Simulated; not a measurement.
## Run report: TiS$_{2}$, single-point calculation

The run: single-point calculation of TiS$_{2}$ (P-3m1, 3 atoms in the cell). Method and program: DFT, r2SCAN, PAW with the program's default frozen-core files, scalar-relativistic; levels and slopes on a fine mesh, no spin polarisation.

The structure derives from an entry of the Crystallography Open Database.

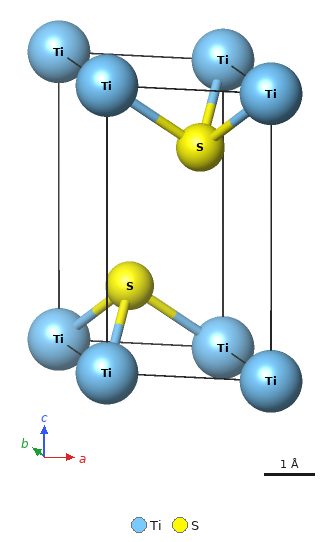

**Figure 1.** The structure (ball-and-stick view of the cell of the calculation, seen slightly off an axis). Near neighbours in the crystal (not all of them lie inside the picture): Ti has 6 S at 2.42 Å; S has 3 Ti at 2.42 Å.

## Results in brief

- outcome: converged
- space group (tolerance 0.01 Å): P-3m1 (164)
- electrons treated: 24
- free energy: −4320.5103 eV
- Fermi energy: 6.906 eV
- gap on the k-point mesh: 0.20 eV
- pressure: 0.04 GPa
- largest force (length of the vector): 0.014 eV/Å
- hardware: 1 thread of Arm Neoverse V1, 112 GiB of memory available, shared host
- wall time: 23 s
- peak memory: 0.48 GiB

## Input file
```yaml
crystal:
  lattice:
    - [3.42282357698, 0.0, 0.0]
    - [-1.71141178849, 2.96425217033, 0.0]
    - [0.0, 0.0, 5.96555511123]
  atoms:
    - { symbol: Ti, position: [0.0, 0.0, 0.0] }
    - { symbol: S, position: [0.333333333333, 0.666666666667, 0.235244640476] }
    - { symbol: S, position: [0.666666666667, 0.333333333333, 0.764755359524] }
kpoints:
  mp_grid: { grid: [10, 10, 6] }
scf:
  occupations: { method: fixed }
hamiltonian:
  xc: r2scan
  pseudopotentials: { kind: paw }
output:
  forces: true
  stress: true
  eigenvalues: true
  eigenstates:
    nscf_kmesh: { grid: [12, 12, 6] }
    de_dk: true
    e_range: [-9, 10.21454251492]
checkpoint:
  write: ck
  write_wavefunctions: false
```

Command:
```bash
dft run input.yaml --threads 1 --pin off --max-ram 3072MiB --backend cpu --events-out ev --progress --plain --runs-dir out
```

## What the program printed
```
Engine: dft, aarch64-unknown-linux-gnu
Pseudopotentials: kind: paw
Pseudopotential: Ti, paw, valence charge 12, recommended cutoff 500 eV (meta_gga), Ti.paw
Pseudopotential: S, paw, valence charge 6, recommended cutoff 500 eV (meta_gga), S.paw
Functional definition: r2SCAN
  parameter k0 = 0.174
  parameter k1 = 0.065
  parameter a1 = 4.9479
  exchange = r2scan_x(k0 = k0, k1 = k1, a1 = a1)
  correlation = r2scan_c
Crystal: 3 atoms, lattice volume = 60.527 Å³
Basis set: ecut = 500 eV, 1569 PW (Γ), exchange–correlation on 100×100×180 points (64 copies of the dense FFT grid, shifted against one another)
Bands: 16, of which v1, the nominal top of the filled ones, is band 12 counted from 1 (11 counted from 0)
Symmetry: 12 space group operations
Space group: P-3m1 (ITA 164), of the structure as read, at distance tolerance 3.9e-5 Å
k-points: 72 of 600
Non-local potential: Ti, projectors of the file, l = 0: 3, l = 1: 2, l = 2: 3, l = 3: 1
Non-local potential: S, projectors of the file, l = 0: 2, l = 1: 2, l = 2: 2
PAW form: soft (Blöchl's): semilocal exchange-correlation on the pseudo side does not see the compensation charge
PAW frozen core: Ti, regenerated for the run's functional (the file was generated under x = pbe(κ = 0.804, μ = 0.2195149727645171), c = pbe(β = 0.06672455060314922))
PAW frozen core: S, regenerated for the run's functional (the file was generated under x = pbe(κ = 0.804, μ = 0.2195149727645171), c = pbe(β = 0.06672455060314922))
PAW one-centre angular grid: Ti, 590 points (default); XC on 160 Gauss nodes
PAW one-centre angular grid: S, 302 points (default); XC on 160 Gauss nodes
Initial density: superposition of atomic densities (neutral atoms: chi_scale 0, normalization atom), corrected by the library's trained network
Initial wavefunctions: pseudopotential atomic-orbital guess
Functional: x = r2scan, c = r2scan; τ floored in thin density (d = 2e-4 eV/Å³)
SCF iter   1: F=—  HF=-4320.524364 eV  |F-HF|=—  |Δ(HF+E_count)|=         —  Δρ=2.09e-2  dr2=4.72e-1  dr2_τ=4.41e-2  ethr=1.77e-3  ⟨swp⟩=4.8  Hψ=5687  notcnv=0  defer=102
preconditioner: auto → none  [insulator: Δε(μ)=0.476 eV  Ē_g=7.702 eV  n_scr=10 (ndim 8)  ℏωp=19.1 eV  f_vac=0.021  ε∞_Penn≈7.1]
SCF iter   2: F=—  HF=-4320.892245 eV  |F-HF|=—  |Δ(HF+E_count)|=   3.68e-1  Δρ=5.41e-2  dr2=3.62e0  dr2_τ=1.26e-1  ethr=1.77e-3  ⟨swp⟩=2.7  Hψ=2879  notcnv=0  defer=110  recentre
SCF iter   3: F=—  HF=-4320.516423 eV  |F-HF|=—  |Δ(HF+E_count)|=   3.76e-1  Δρ=6.93e-3  dr2=4.27e-2  dr2_τ=6.92e-4  ethr=1.77e-3  ⟨swp⟩=3.2  Hψ=2452  notcnv=0  defer=82
SCF iter   4: F=—  HF=-4320.513329 eV  |F-HF|=—  |Δ(HF+E_count)|=   3.09e-3  Δρ=4.59e-3  dr2=2.29e-2  dr2_τ=7.40e-4  ethr=1.78e-4  ⟨swp⟩=2.6  Hψ=2376  notcnv=0  defer=125
SCF iter   5: F=—  HF=-4320.510626 eV  |F-HF|=—  |Δ(HF+E_count)|=   2.70e-3  Δρ=1.54e-3  dr2=2.80e-3  dr2_τ=2.17e-5  ethr=9.54e-5  ⟨swp⟩=2.0  Hψ=1435  notcnv=0  defer=144
SCF iter   6: F=—  HF=-4320.510276 eV  |F-HF|=—  |Δ(HF+E_count)|=   3.50e-4  Δρ=2.44e-4  dr2=4.87e-5  dr2_τ=8.74e-7  ethr=1.17e-5  ⟨swp⟩=2.0  Hψ=1527  notcnv=0  defer=144
SCF iter   7: F=—  HF=-4320.510278 eV  |F-HF|=—  |Δ(HF+E_count)|=   2.04e-6  Δρ=1.02e-4  dr2=1.00e-5  dr2_τ=4.11e-7  ethr=2.03e-7  ⟨swp⟩=2.8  Hψ=2080  notcnv=0  defer=41
SCF iter   8: F=—  HF=-4320.510277 eV  |F-HF|=—  |Δ(HF+E_count)|=   7.20e-7  Δρ=3.15e-5  dr2=1.07e-6  dr2_τ=4.87e-9  ethr=4.17e-8  ⟨swp⟩=1.7  Hψ=1204  notcnv=0
SCF iter   9: F=—  HF=-4320.510277 eV  |F-HF|=—  |Δ(HF+E_count)|=   7.88e-7  Δρ=7.82e-6  dr2=6.97e-8  dr2_τ=3.68e-10  ethr=4.46e-9  ⟨swp⟩=1.8  Hψ=1223  notcnv=0
SCF iter  10: F=—  HF=-4320.510277 eV  |F-HF|=—  |Δ(HF+E_count)|=   7.30e-9  Δρ=7.87e-7  dr2=8.09e-10  dr2_τ=8.81e-12  ethr=2.90e-10  ⟨swp⟩=2.5  Hψ=1609  notcnv=0
SCF iter  11: F=-4320.510277 eV  HF=-4320.510277 eV  |F-HF|=1.82e-12  |Δ(HF+E_count)|=  1.82e-12  Δρ=8.23e-8  dr2=2.49e-12  dr2_τ=4.55e-13  ethr=1.00e-12  ⟨swp⟩=5.9  Hψ=7042  notcnv=0
SCF 1 converged in 11 iterations: F = -4320.510277 eV  dr2 = 2.49e-12
  greatest PAW one-centre occupation: 1.000 electrons in one spin orbital (limit 2), on the Ti atom at site 0 (counted from 0), in its partial waves of l = 1
```

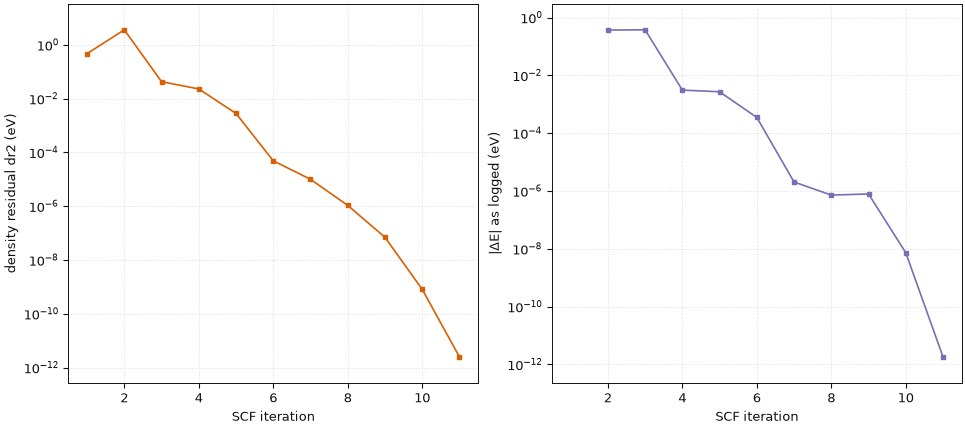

**Figure 2.** Convergence of the self-consistent field: density residual dr2 and size of the energy change against the SCF iteration. The residual comes down, with one marked jump up, by a factor of about 8, at step 2.

```
NSCF: frozen V_eff on 100 k-points
SCF converged after 11 iterations
Free energy (F): -4320.510277 eV
Harris-Foulkes:  -4320.510277 eV  (|F-HF|=1.82e-12)
Internal energy: -4320.510277 eV  (E = F + TS)
E sigma→0 (E₀):  -4320.510277 eV
Fermi energy:    6.905622 eV
--- Per-component energies (eV) ---
  E_band       = -252.984838
  E_kinetic    = 484.938383
  E_local      = -1720.261825  (includes V_loc(G=0)·N_el)
  E_nonlocal   = 61.354551
  E_hartree    = 706.760740
  E_xc         = -277.350445
  E_vxc        = -322.920663  (∫ρ·V_xc dr)
  E_paw        = -2274.106355  (= ΣΔE_a)
  E_vpaw       = -187.586829  (= ΣTr[D̂ρ^β])
  E_aug_tail   = 0.000095  (compensation charges beyond the density's cutoff)
  E_vtau       = 17.969969  (kinetic-family band-sum trace: ∫τ·v_τ [+ j·A + Jᵃ·Aᵃ] dr)
  E_ewald      = -1301.372430
  E_core_change = -0.472991  (= ΣΔE_core)
  E_smearing   = -0.000000  (= −TS)
  E_closure    = -0.000000  (closes the sum)
  Σ components = -4320.510277   (vs F -4320.510277, Δ=0.00e0)
--- Forces (eV/Å), atoms counted from 1 ---
  atom   1  Ti     0.00000000     0.00000000     0.00000000
  atom   2  S     -0.00000000    -0.00000000    -0.01370142
  atom   3  S     -0.00000000     0.00000000     0.01370142
  max |Σ_I F_I| component: 1.85e-17 eV/Å
--- Stress (GPa, compression-positive) ---
        0.108482       0.000000      -0.000000
        0.000000       0.108482      -0.000000
       -0.000000       0.000000      -0.093797
  P = ⅓ Tr σ = 0.0411 GPa (0.411 kbar)
--- Band table (eV; the first three rows and the last of 72) ---
  k-point 0: bands = ["-53.2106", "-28.3711", "-28.3222", "-28.3222", "-7.3649", "-5.7694", "1.6753", "3.9000", "3.9000", "6.5389", "6.9056", "6.9056", "7.5343", "7.5343", "8.1009", "10.6691"]
  k-point 1: bands = ["-53.2106", "-28.3711", "-28.3222", "-28.3222", "-7.3214", "-5.8474", "1.8834", "3.9054", "3.9054", "6.0662", "6.8823", "6.8823", "7.5324", "7.5324", "8.3034", "10.7105"]
  k-point 2: bands = ["-53.2106", "-28.3711", "-28.3221", "-28.3221", "-7.2200", "-6.0155", "2.4045", "3.9163", "3.9163", "5.1921", "6.8366", "6.8366", "7.5281", "7.5281", "8.5383", "10.7939"]
  k-point 71: bands = ["-53.1978", "-28.4213", "-28.3967", "-28.3420", "-5.5371", "-5.5199", "2.3430", "2.4589", "3.1402", "3.9460", "4.5574", "4.6317", "8.2026", "8.5727", "8.7231", "10.3182"]
--- Fermi surface from the table of eigenstates not read: on its mesh, or on one of the eight of every second point, the electrons fill whole bands (an insulator's do; a metal wants a denser output.eigenstates.nscf_kmesh) ---
```

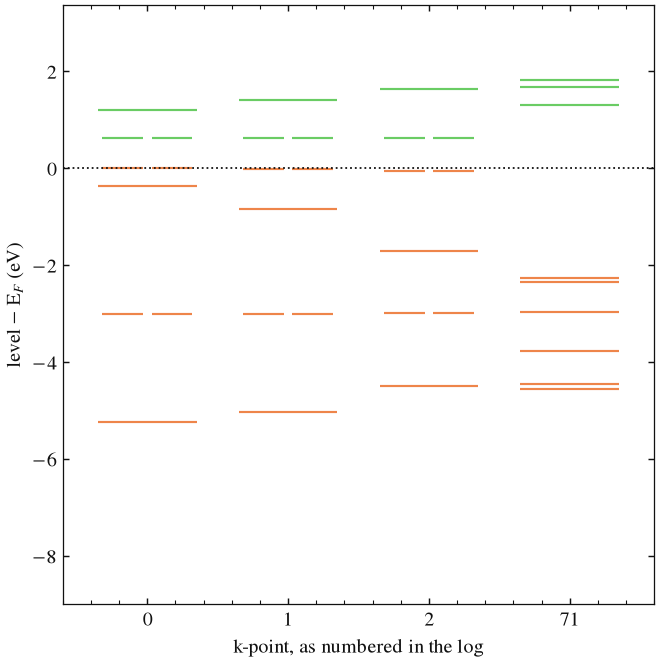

**Figure 3.** Kohn–Sham levels near the Fermi level (dotted) at the few k-points that the log prints; levels within 0.02 eV of each other stand side by side. Among these points the highest filled and lowest empty levels are 0.62 eV apart; the gap on the full mesh, 0.20 eV, has an edge at a point that isn't printed.
